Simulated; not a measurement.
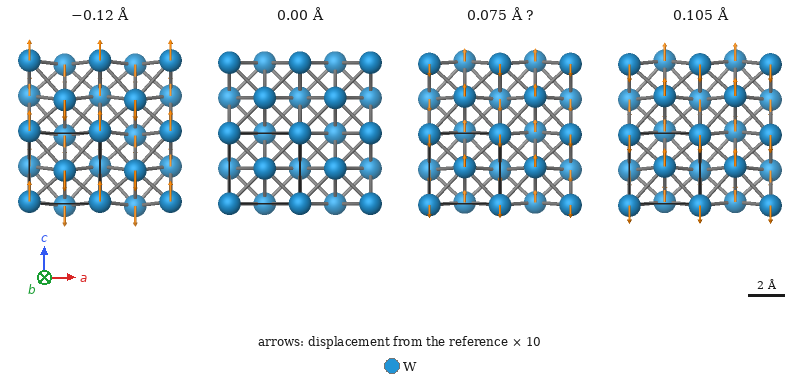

A scan of solid W (Fm-3m): a normal mode of wave vector (0, 1/2, 1/2) of the primitive cell, folded into a doubled cell, (one arbitrary combination within a set of 2 degenerate modes) is frozen in with the cell fixed, the amplitude being the largest displacement of an atom. Style: ball-and-stick. Shown: the conventional cell (2 times the calculation's cell), repeated 2 × 1 × 2 with one cell outlined, along the b axis. Orange arrows: displacements from the reference. Lengths and directions refer to the drawn axes.

These are results of DFT PBEsol, scalar-relativistic, plane waves, PAW, not measurements. Settings: plane-wave cutoff 420 eV; k-point mesh 22 × 22 × 16; occupations gaussian; smearing width 0.15 eV; no spin polarisation. Energies (free energies at the smearing named) are counted from the relaxed crystal.

```tsv
largest displacement (Å)	energy change (meV/cell)
−0.120	105.2
−0.060	26.5
0.000	0.0
0.015	1.7
0.030	6.7
0.045	14.9
0.075	?
0.090	59.4
0.105	80.7
```

Estimate the missing energy from the other rows, and compare with the calculation.

A straight line between the two neighbours gives 44.6 meV/cell. A cubic through the four nearest rows (0.030, 0.045, 0.090, 0.105) gives, with Lagrange weights, (−0.2000)(6.7) + (0.5000)(14.9) + (1.0000)(59.4) + (−0.3000)(80.7) = 41.3 meV/cell. The calculation gives 41.3 meV/cell, so the cubic is right to the digits shown and the straight line 3.3 meV/cell too high, as the curve bends upwards here.

The whole profile:

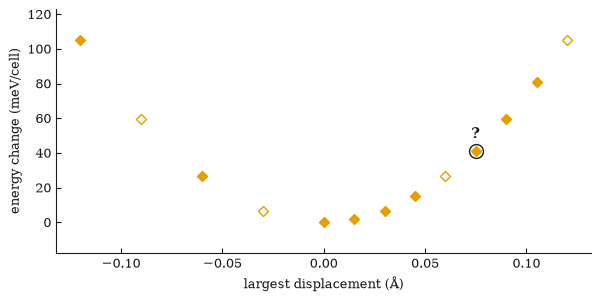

Wall time of the runs, where recorded: PBEsol single point (8 runs, 2 atoms), 9.4 to 17 s each; PBEsol phonon run, 42 s. They ran on 2 threads of Arm Neoverse V2. Launch command: `dft run input.yaml --threads 2 --pin off --max-ram 5120MiB --backend cpu --events-out ev --progress --plain --runs-dir out`. The times give a sense of scale, and aren't a controlled comparison. The hosts were shared, so the times are rough. The program was a development build.
